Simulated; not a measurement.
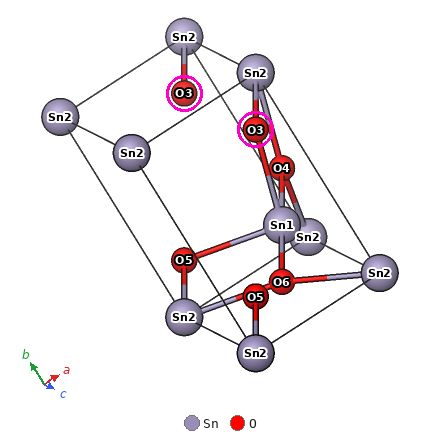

The system is SnO2 (I4_1/amd, No. 141; 6 atoms in the cell); the picture shows the reference structure. One atom moved over a plane, all else fixed (x along [1 0 0], y along [0 1 0], z along [0 0 1] of the conventional cell). The first coordinate is: shift of O3 along y; the second: shift of O3 along z. Nothing is relaxed (all other atoms fixed). The scan uses a 7 × 7 grid; 27 points were computed and 21 follow by symmetry. At 1 point there is no value (left out of the scan, as a rule where atoms come close). Points are written as (first, second). Energies: eV per cell, counted from the lowest grid point. The band gap closes in part of the range. Level of theory: DFT PBE, scalar-relativistic, plane waves, PAW. Settings: cutoff 420 eV, k-mesh 10×10×10, gaussian smearing 0.05 eV, no spin polarisation.

Its coordinates:

```yaml
crystal:
  lattice:
    - [-2.02625, 2.02625, 5.18069]
    - [2.02625, -2.02625, 5.18069]
    - [2.02625, 2.02625, -5.18069]
  atoms:
    - { symbol: Sn, position: [0.75000, 0.25000, 0.50000] }
    - { symbol: Sn, position: [0.00000, 0.00000, 0.00000] }
    - { symbol: O, position: [0.79760, 0.79760, 0.00000] }
    - { symbol: O, position: [0.95240, 0.45240, 0.50000] }
    - { symbol: O, position: [0.20240, 0.20240, 0.00000] }
    - { symbol: O, position: [0.54760, 0.04760, 0.50000] }
```

The input of one point:

```yaml
crystal:
  lattice:
    - [-2.0262505044, 2.0262505044, 5.1806864801]
    - [2.0262505044, -2.0262505044, 5.1806864801]
    - [2.0262505044, 2.0262505044, -5.1806864801]
  atoms:
    - { symbol: Sn, position: [0.75, 0.25, 0.5] }
    - { symbol: Sn, position: [0.0, 0.0, 0.0] }
    - { symbol: O, position: [0.7975980438, 0.7975980438, 0.0] }
    - { symbol: O, position: [0.9524019562, 0.4524019562, 0.5] }
    - { symbol: O, position: [0.2024019562, 0.2024019562, 0.0] }
    - { symbol: O, position: [0.5475980438, 0.0475980438, 0.5] }
basis:
  ecutwfc: 420
kpoints:
  mp_grid: { grid: [10, 10, 10] }
hamiltonian:
  xc: pbe
  pseudopotentials: { kind: paw, paw: { folder: soft_1 } }
scf:
  occupations: { method: gaussian, width: 0.05 }
output:
  forces: true
  stress: true
  eigenvalues: true
```

Range: shift of O3 along y from −0.88 to 0.88 Å; shift of O3 along z from −0.88 to 0.88 Å.

Predict the map.

The lowest grid point is at (0.00 Å, 0.00 Å). No other kind of well shows on this grid. The highest grid point, (−0.29 Å, 0.88 Å), lies 22.0 eV above the lowest. Fitted over the points near the minimum, the curvatures are about 2.5 and 13 eV/Å² along the soft and the stiff direction.

| shift of O3 along z ↓, shift of O3 along y → | −0.88 | −0.59 | −0.29 | 0.00 | 0.29 | 0.59 | 0.88 |
| --- | --- | --- | --- | --- | --- | --- | --- |
| 0.88 | 8.9 | 15.0 | 22.0 | – | 22.0 | 15.0 | 8.9 |
| 0.59 | 3.3 | 4.3 | 5.7 | 6.4 | 5.7 | 4.3 | 3.3 |
| 0.29 | 1.5 | 1.0 | 0.9 | 0.9 | 0.9 | 1.0 | 1.5 |
| 0.00 | 1.3 | 0.5 | 0.1 | 0.0 | 0.1 | 0.5 | 1.3 |
| −0.29 | 1.7 | 0.9 | 0.5 | 0.4 | 0.5 | 0.9 | 1.7 |
| −0.59 | 2.4 | 1.6 | 1.2 | 1.1 | 1.2 | 1.6 | 2.4 |
| −0.88 | 3.2 | 2.4 | 2.0 | 1.9 | 2.0 | 2.4 | 3.2 |

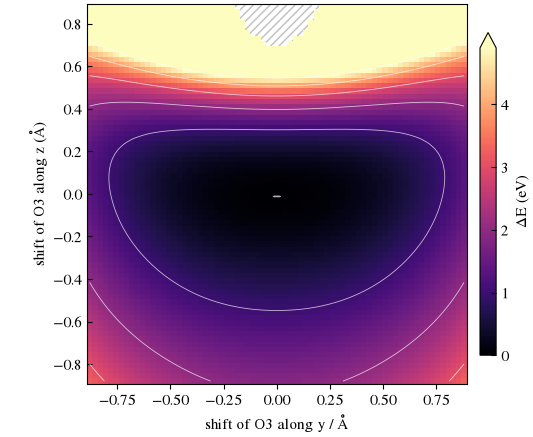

In the figure: a smooth colour map with a few white contour lines, one colour for all values above the top of the scale, hatched blanks where no value was computed. Between grid points the surface is interpolated.

Time for the 27 points that were run: 38 min on 2 threads of Arm Neoverse N1 (shared host).
